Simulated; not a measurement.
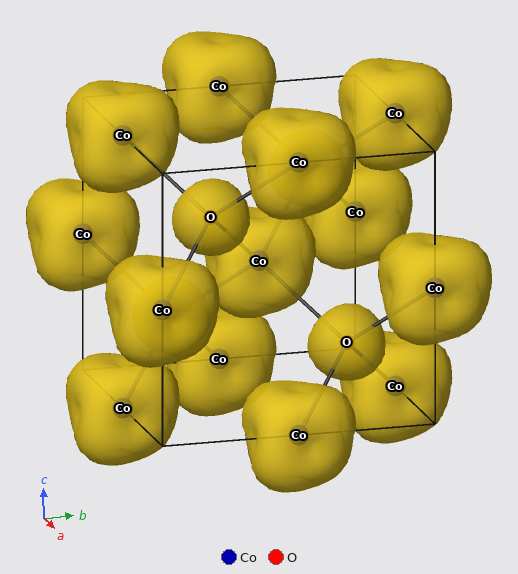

Figure 1: CoO. Isosurface of the spin density at +0.1 e/Å³ (yellow), seen slightly off an axis. Sticks mark near contacts.

Space group F-43m; a structure from a database of computed crystals, not necessarily the ambient phase; spin-polarised.

Level of theory: Kohn-Sham DFT of a periodic cell, PBE, built-in PAW.

Core electrons are frozen (PAW), and the valence fields are smoothed inside the atomic spheres.

### Which atoms carry the moments, and with what signs?

The spin density sits on Co: +2.2 μB (×4) in one cell of 8 atoms, with smaller moments on other sites: O (up to +0.30 μB): parallel moments (a ferromagnetic arrangement) in this solution. The cell of the calculation (2 atoms) carries 2.8 μB of net spin moment.

Timing: the PBE cell relaxation behind this (2 atoms in its input) took 36 s of wall time on 2 threads of Arm Neoverse V2, with a peak memory of 0.39 GiB. The host was shared with other jobs. The program was a development build.
